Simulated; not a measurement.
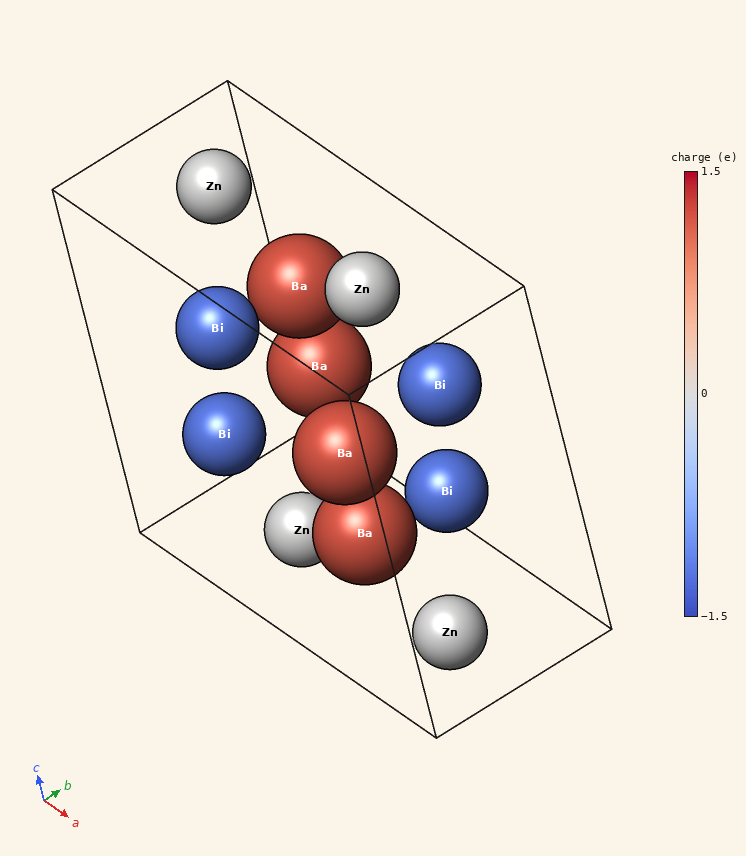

Drawn in the spheres-only manner and seen slightly off an axis. Thin lines show the cell (the run's own, in a reduced setting), with boundary atoms drawn in all their periodic places. The atoms of this Ba₂ZnBi₂ cell are coloured by their Bader charge.

The calculation: unnamed code, DFT, PAW plane waves, PBEsol, with a basis cut at 420 eV, k-points about 0.21 Å⁻¹ apart, Fermi-Dirac smearing of 0.1 eV, no spin polarisation.

**Which way does the charge move?**

Most positive: Ba; most negative: Bi. Charges: about Ba +1.2 e; Zn 0.0 e; Bi -1.2 e.

Note that this is a measured structure from the Crystallography Open Database, scaled to 97.3 % of the listed volume, and that it hasn't been relaxed. An electronic-structure calculation with the program was run on it.

The run behind this (10 atoms in its input) took 2.4 min of wall time on one thread (processor not recorded). The program was a development build.
